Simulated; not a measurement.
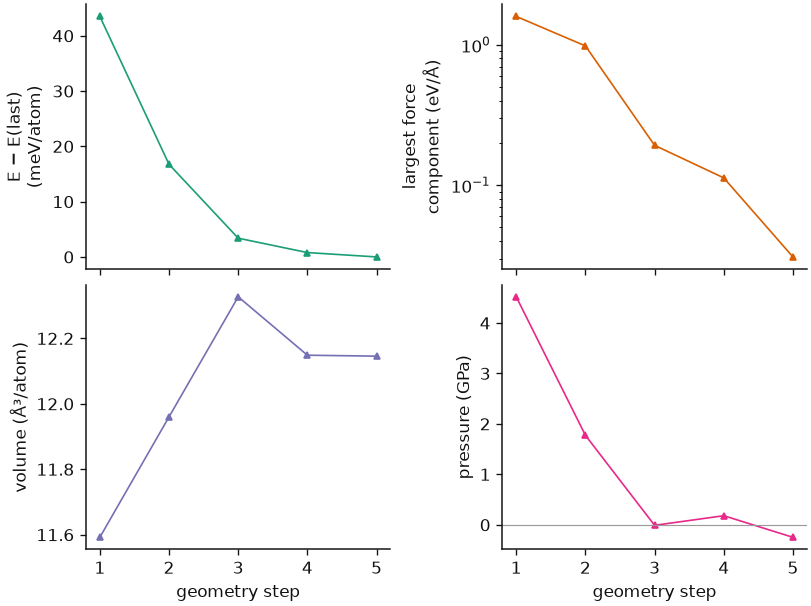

History of a geometry optimisation. The run: BeSO₄ (I-4, 6 atoms in the cell), by DFT PBE, scalar-relativistic, plane waves, PAW; cutoff 420 eV, 6×6×6 k-mesh, Gaussian smearing of 0.1 eV. Atoms and cell relax. A closing SCF on a freshly chosen basis isn't drawn.

The optimisation met its thresholds at geometry 5, counting the start as the first. The energy fell by about 43 meV/atom from the first step to the last. The largest force component goes from about 1.6 eV/Å at the start to 0.031 eV/Å at the end. The volume grows from 11.59 to 12.15 Å³ per atom (+4.8 %), overshooting to 12.33 at step 3, as the pressure goes from 4.5 GPa to −0.25 GPa.

Time and hardware: the PBE cell relaxation behind this (6 atoms in its input) took 43 s (wall time) on one thread of Arm Neoverse V2. The host was shared, and the program was a development build.
